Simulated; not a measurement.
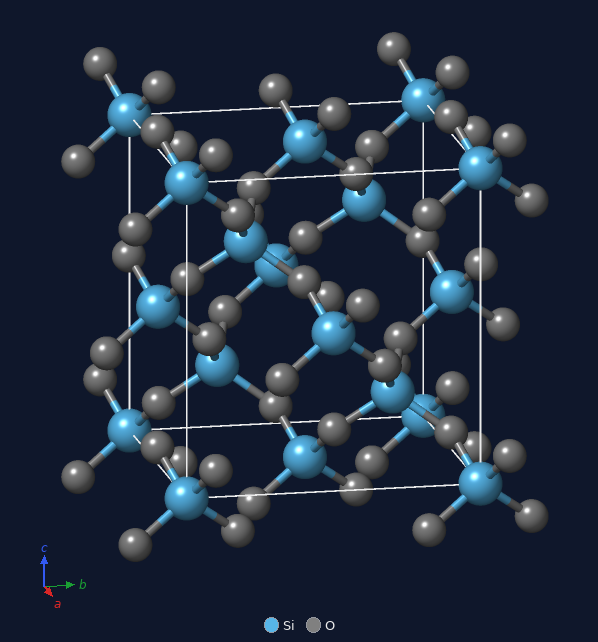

Ball-and-stick representation of a periodic structure, projected slightly off an axis. The parallelepiped is the conventional unit cell. Some neighbours outside the box are added.

SiO₂, space group Fdd2 (No. 43), a = 6.53 Å, b = 6.90 Å, c = 7.49 Å, α = 90.00°, β = 90.00°, γ = 90.00°.

Method: DFT PBEsol, scalar-relativistic, plane waves, PAW; E_cut = 420 eV, k-points about 0.23 Å⁻¹ apart, Gaussian smearing of 0.05 eV, no spin polarisation.

**How large a gap does the method give, if there is one?**

An insulator at this level, with a gap of 5.87 eV on the k-mesh (the true edges may lie between mesh points, so the gap can be somewhat smaller).

**How far is the cell from zero pressure?**

The computed pressure is 1.4 GPa (compressed: it would expand). The stress isn't hydrostatic: its largest component is 6.2 GPa in size.

The structure comes from a structure as deposited in the Crystallography Open Database. The cell was then strained or its atoms displaced on purpose. It went into a calculation with the program.

At this level of theory the run's own cell isn't at rest (force components up to 1.3 eV/Å), so its distances can differ from those at equilibrium, the more so the softer the solid.

The PBEsol single point behind this (6 atoms in its input) needed 1.9 s of wall time on 4 threads of Intel Xeon 6975P-C (Granite Rapids), with a peak memory of 0.47 GiB. Launch command: `dft run input.yaml --threads 4 --pin off --max-ram 9216MiB --backend cpu --events-out ev --progress --plain --runs-dir out`. The host was shared, so the time is rough. The program was a development build.
